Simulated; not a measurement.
System: BaTiO₃, space group Amm2 (No. 38).

Starting cell:
```xyz
15
Lattice="0.0000 2.8580 -2.8742 -3.9633 0.0000 0.0000 0.0000 8.5739 8.6225" Properties=species:S:1:pos:R:3 pbc="T T T"
Ba    0.0000   10.7194    5.0793
Ba    0.0000    5.0035   -0.6690
Ba    0.0000    7.8614    2.2051
Ti   -1.9817    2.1455   -0.5796
Ti   -1.9817    5.0035    2.2946
Ti   -1.9817    7.8614    5.1687
O    -3.9633    2.1455   -0.7729
O    -3.9633    5.0035    2.1013
O    -3.9633    7.8614    4.9754
O    -1.9817    0.7563    0.6456
O    -1.9817    3.6143    3.5198
O    -1.9817    6.4722    6.3939
O    -1.9817    3.5347    0.6456
O    -1.9817    6.3927    3.5198
O    -1.9817    9.2506    6.3939
```

How it was computed, with an electronic-structure code: rigid slide of a crystal across a plane by tilting cell vector c, one fault a cell, unrelaxed, by plane-wave density functional theory with PAW datasets, free energies less that of the undisturbed cell; scalar-relativistic. Level: r2SCAN, no spin polarisation.

```json
{"setting": "wave cutoff", "value": "500 eV"}
{"setting": "k mesh", "value": "6×6×2"}
{"setting": "occupations", "value": "Gaussian"}
{"setting": "smearing width", "value": "0.05 eV"}
{"setting": "k shift", "value": "(0, 0, 0) (mesh steps)"}
{"setting": "start", "value": "relaxed"}
{"setting": "height of the cut", "value": "0 (fraction of cell vector c)"}
{"setting": "slip vector", "value": "(1, -1) (multiples of cell vectors a and b)"}
```

What does the calculation give for the fault energy and shear traction against slip? The slip takes the values 0.0000, 0.1667, 0.3333, 0.5000, 0.6667.

The highest fault energy among the points, a lower bound to the barrier to rigid slip along this vector, is 7190 mJ/m² at slip 0.5; no local minimum, hence no metastable fault, shows among the points. The shear traction goes from 0.00 GPa at slip 0.0000 to −32.16 GPa at 0.6667, not monotonically, with a high of 34.17 GPa at 0.1667.

```json
{"slip (fraction of the slip vector)": "0.0000", "fault energy (mJ/m²)": "0.0", "shear traction (GPa)": "0.00"}
{"slip (fraction of the slip vector)": "0.1667", "fault energy (mJ/m²)": "1936.6", "shear traction (GPa)": "34.17"}
{"slip (fraction of the slip vector)": "0.3333", "fault energy (mJ/m²)": "4963.0", "shear traction (GPa)": "30.60"}
{"slip (fraction of the slip vector)": "0.5000", "fault energy (mJ/m²)": "7190.8", "shear traction (GPa)": "4.82"}
{"slip (fraction of the slip vector)": "0.6667", "fault energy (mJ/m²)": "5444.6", "shear traction (GPa)": "-32.16"}
```

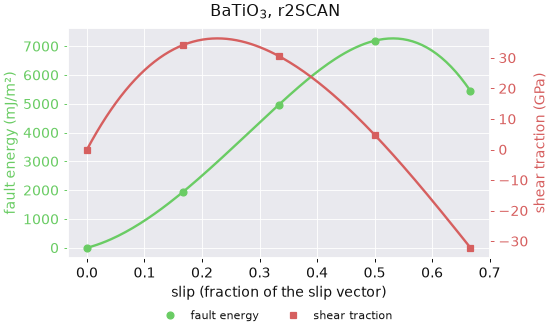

Keep in mind: atoms far too close at some points of the scan.

Cost: 5 of the runs behind this (r2SCAN single point; inputs of 15 atoms) needed 42 to 70 s of wall time each (median 56 s), on 2 threads of Intel Xeon at 2.7 GHz. Launch command: `dft run input.yaml --threads 2 --pin off --max-ram 5120MiB --backend cpu --events-out ev --progress --plain --runs-dir out`. The hosts were shared, and the program was a development build.
